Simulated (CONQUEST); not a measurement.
# HfO2: 7 runs along one coordinate

System: HfO2 (Fm-3m, 6 atoms in the cell).
Method: Kohn-Sham DFT of a periodic cell, PBEsol, PseudoDojo NC PBEsol, no spin polarisation (CONQUEST 1.3).

The 7 runs differ only in the geometry, by an even scaling of the cell at fixed fractional positions. The structure derives from an entry of the Crystallography Open Database.

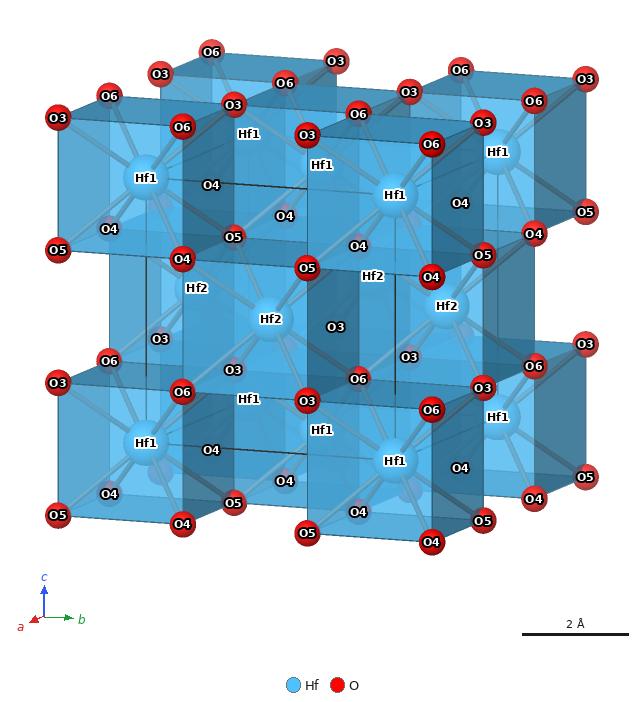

Figure 1. The structure of run 4 (polyhedral view of the cell 2 times as large as that of the calculation, set on its symmetry axes, seen slightly off an axis; polyhedra are completed across the faces of the cell; atoms are numbered from 1 in the order of the input). An atom can appear more than once, as a periodic image.

### Input of run 4
```
IO.Title HfO2
IO.Coordinates coords.dat
IO.FractionalAtomicCoords T
IO.Iprint 2
IO.Iprint_init 1
General.NumberOfSpecies 2
General.PseudopotentialType hamann
AtomMove.TypeOfRun static
AtomMove.FullStress T
Grid.PointsAlongX 40
Grid.PointsAlongY 40
Grid.PointsAlongZ 60
DM.SolutionMethod diagon
Diag.MPMesh T
Diag.GammaCentred T
Diag.MPMeshX 7
Diag.MPMeshY 7
Diag.MPMeshZ 5
Diag.kT 0.00183747
minE.SCTolerance 1e-6
SC.MaxIters 100
IO.AtomChargeOutput T
%block ChemicalSpeciesLabel
1 178.490 Hf
2 16.000 O
%endblock
```

Command:
```bash
OMP_NUM_THREADS=1 Conquest
```

Lattice vectors (Å) and fractional positions of run 4:
```
   3.616851    0.000000    0.000000
   0.000000    3.616851    0.000000
   0.000000    0.000000    5.115000
Hf  0.000000  0.000000  0.000000
Hf  0.500000  0.500000  0.500000
O   0.000000  0.500000  0.250000
O   0.500000  0.000000  0.750000
O   0.000000  0.500000  0.750000
O   0.500000  0.000000  0.250000
```

Run 6 has the same physical settings and fractional positions; its lattice vectors (Å) are:
```
   3.664447    0.000000    0.000000
   0.000000    3.664447    0.000000
   0.000000    0.000000    5.182310
```

### Results, with one run withheld

| run | volume per atom (Å³) | free energy per atom, from the lowest run given (meV) | pressure (GPa) | gap on the mesh (eV) |
| --- | --- | --- | --- | --- |
| 1 | 10.483 | 5.61 | 6.66 | 3.59 |
| 2 | 10.706 | 0.00 | 1.49 | 3.53 |
| 3 | 10.929 | 1.63 | −3.75 | 3.48 |
| 4 | 11.152 | 10.50 | −9.15 | 3.43 |
| 5 | 11.375 | 25.80 | −13.11 | 3.38 |
| 6 | 11.598 | ? | ? | ? |
| 7 | 11.821 | 71.35 | −19.42 | 3.29 |

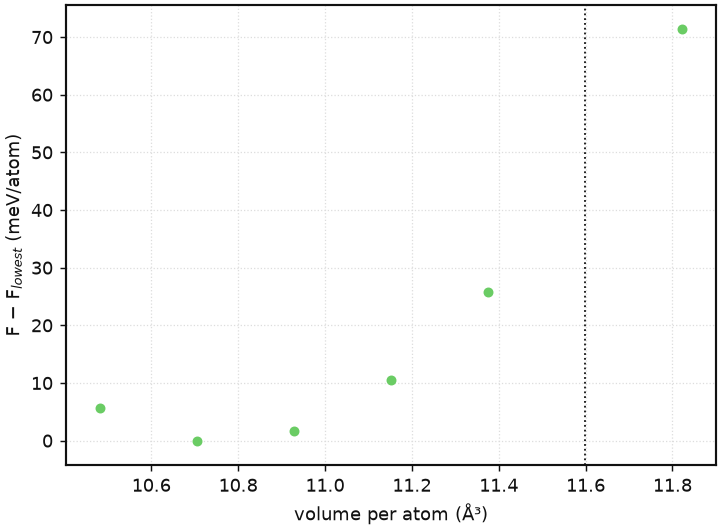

Figure 2. Free energy per atom of the runs given; the dotted line marks run 6.

What should run 6 give?

A cubic polynomial in V^(−2/3) (the Birch–Murnaghan form), fitted to the 6 runs given, misses them by at most 0.20 meV per atom. With x = V^(−2/3) − 0.20141 Å⁻², it reads F = 6.3165 − 3535.6 x + 4.6114e+05 x² + 9.7261e+05 x³ (meV per atom). At run 6 it gives 46.11 meV per atom, and the run itself gives 46.42. The slope of the fit gives a pressure −dF/dV of −16.50 GPa there, and the run prints −16.30 GPa. The two needn't agree exactly: the fit is approximate, and the printed stress carries an error of its own. The fit has its minimum at 10.758 Å³ per atom, where V d²F/dV² gives 263 GPa: the bulk modulus at this level, since symmetry fixes the shape and the positions. The gap on the mesh goes, without turning, from 3.59 eV in run 1 to 3.29 eV in run 7; run 6 has 3.34 eV. These are gaps of this functional on this mesh, which can miss the band edges; they aren't the measured gap.

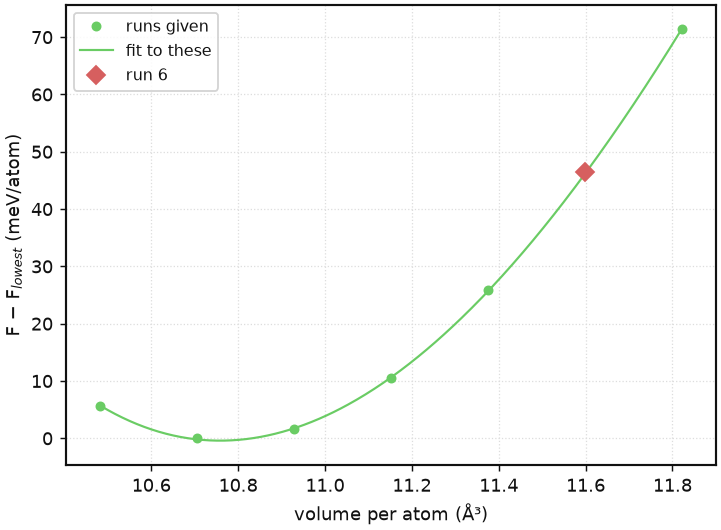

Figure 3. The fit and the withheld run.

### Some lines of the output (run 6)
```
[...]
      Using Fermi-Dirac smearing
          DFT Total Energy                 :      -178.611941000515571 Ha
          DFT Total Energy                 :      -178.896073076319055 Ha
          DFT Total Energy                 :      -179.073634826911928 Ha
          DFT Total Energy                 :      -179.069550937159818 Ha
          DFT Total Energy                 :      -179.073725453841632 Ha
          DFT Total Energy                 :      -179.074018806739559 Ha
          DFT Total Energy                 :      -179.074021046918119 Ha
          DFT Total Energy                 :      -179.074021258608923 Ha
      |* DFT total energy        =      -179.074021258608923 Ha
    force: Average pressure:    -16.29535046 GPa
```

Notes: Spin–orbit coupling is left out, which matters for Hf. With a small basis of atomic orbitals these values can differ much from converged plane-wave results.

Time and hardware: 7 timed runs behind this (PBEsol equation of state) took 83 to 91 s of wall time each (median 88 s), on one thread of AMD EPYC 9R45 (Zen 5). The hosts were shared with other jobs.
